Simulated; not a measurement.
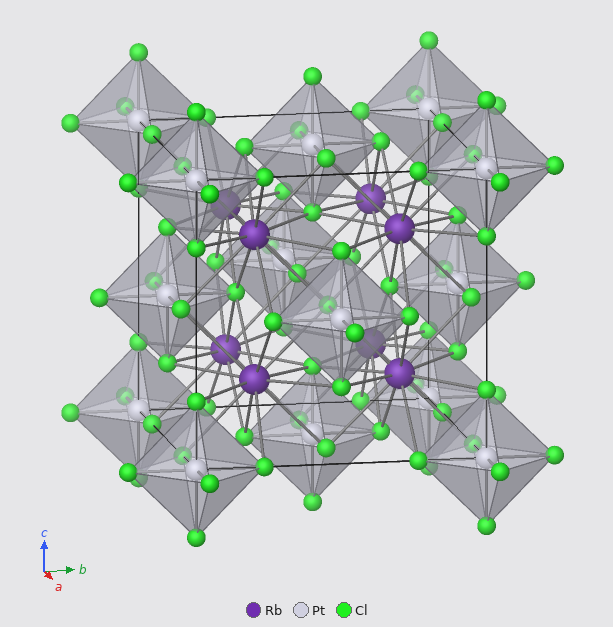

Drawn in the polyhedral manner and seen slightly off an axis. One conventional unit cell is outlined, and atoms on its boundary appear in each equivalent place. Some neighbours outside the box are added.

The composition is Rb₂PtCl₆.

Question: Which atoms are bonded to Cl?

Answer: Four Rb and one Pt in a distorted square pyramidal arrangement.

Question: What surrounds each Rb atom?

Answer: Twelve Cl in a cuboctahedral arrangement.

Question: Does the bonding give isolated units, chains, sheets or a framework?

Answer: With all bonds counted the structure is a three-dimensional framework. Leaving out the bonds to Rb, what remains is separate PtCl6 groups.

Question: What polyhedra appear, and what do they share?

Answer: The polyhedra are PtCl6 octahedra; they share no atoms with one another.

The structure was taken from a structure listed in the Materials Project. A relaxation with the program, DFT, PBEsol, plane waves, PAW gave the geometry drawn.

Cost: the PBEsol relaxation behind this (9 atoms in its input) needed 5.8 s of wall time on 4 threads of Arm Neoverse V1, with a peak memory of 0.67 GiB. The host was shared, and the program was a development build.
